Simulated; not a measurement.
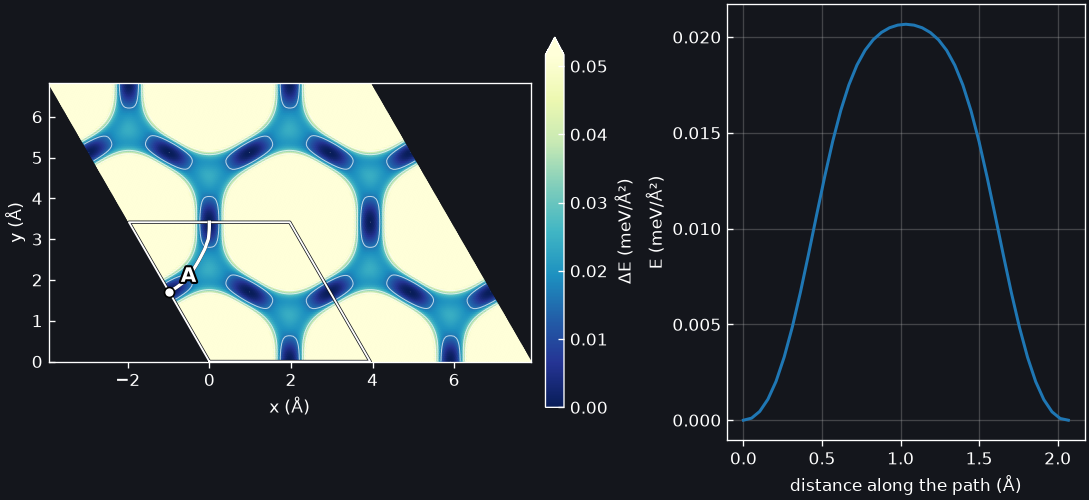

A bilayer of two TePt sheets, the upper one turned by 180 degrees about the normal (8 atoms in the cell). The upper layer of a bilayer is slid over the lower one; relaxed at each slide: nothing; the origin of the map has Te5 above Te4; the distance between the facing planes is held at 3.63 Å. Places are given modulo a cell vector. The map is drawn in real space over the plane of the slide. The grid has 6 × 6 points; 7 points were computed and 29 follow by symmetry. All energies are given in meV/Å² relative to the lowest grid point. At a held distance the lowest stacking need not be the one that binds best once the distance relaxes. The calculation used an electronic-structure code, DFT PBE+D3(BJ), scalar-relativistic, plane waves, PAW. Settings: cutoff 420 eV, k-mesh 9×9×1, gaussian smearing 0.1 eV, no spin polarisation.

The picture shows a smooth colour map with a few white contour lines, a line along the lowest path, the outline of one cell of the 2 × 2 shown, one colour for all values above the top of the scale, the energy along the path at the right, the start A. Between grid points the surface is interpolated.

**Describe the path and its barrier.**

The easiest path leads from the well at (0/6, 3/6) of the cell vectors to a well of about the same depth at (3/6, 0/6) of the cell vectors. Its highest point lies about 0.021 meV/Å² above the bottom of the first well on the interpolated surface, at about (0.29, 0.71) of the cell vectors. This is the barrier on the constrained surface; relaxing the other coordinates would change it.

PAW datasets: the set soft_1.

Run time: the run behind this (8 atoms in its input) took 74 s (wall time) on 4 threads of Intel Xeon 6975P-C (Granite Rapids). Command: `dft run input.yaml --threads 4 --pin off --max-ram 12288MiB --backend cpu --events-out ev --progress --plain --runs-dir out`. The host was shared with other jobs. The program was a development build.
